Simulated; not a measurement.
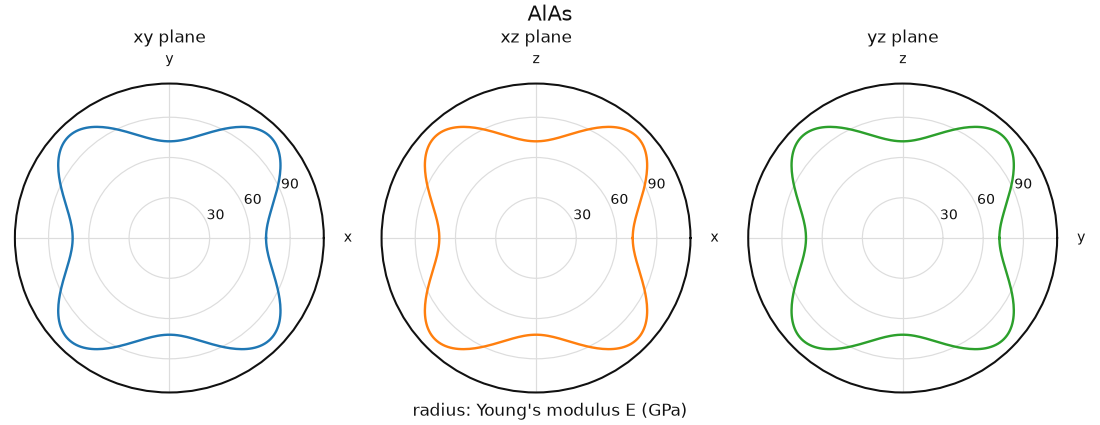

The picture above shows the Young's modulus as a function of direction in the xy, xz and yz planes for AlAs, space group F-43m (No. 216).

Starting cell:
```xyz
2
Lattice="0.0000 2.8304 2.8304 2.8304 0.0000 2.8304 2.8304 2.8304 0.0000" Properties=species:S:1:pos:R:3 pbc="T T T"
As    4.2456    4.2456    4.2456
Al    0.0000    0.0000    0.0000
```

Method: plane-wave DFT, no spin polarisation; elastic constants in Voigt order on the axes of the given cell. Level: PBEsol.

- k mesh: 6×6×6
- occupations: fixed
- potentials: built-in PAW
- wave cutoff: 420 eV
- density cutoff: 1680 eV
- program settings: xc grid level 2, xc grid task forces

Q: Between which limits does E lie over all directions?

A: Over all directions E runs from 72 to 127 GPa, a ratio of 1.76.

Q: What is E along the Cartesian axes and along their diagonal?

A: E is 72 GPa along x, y and z alike, and 127 GPa along the body diagonal x + y + z.

The PBEsol elastic-constant run behind this (2 atoms in its input) took 38 s on 2 threads of Intel Xeon at 2.5 GHz (Skylake/Cascade Lake), with a peak memory of 0.38 GiB. The host was shared, and the program was a development build.
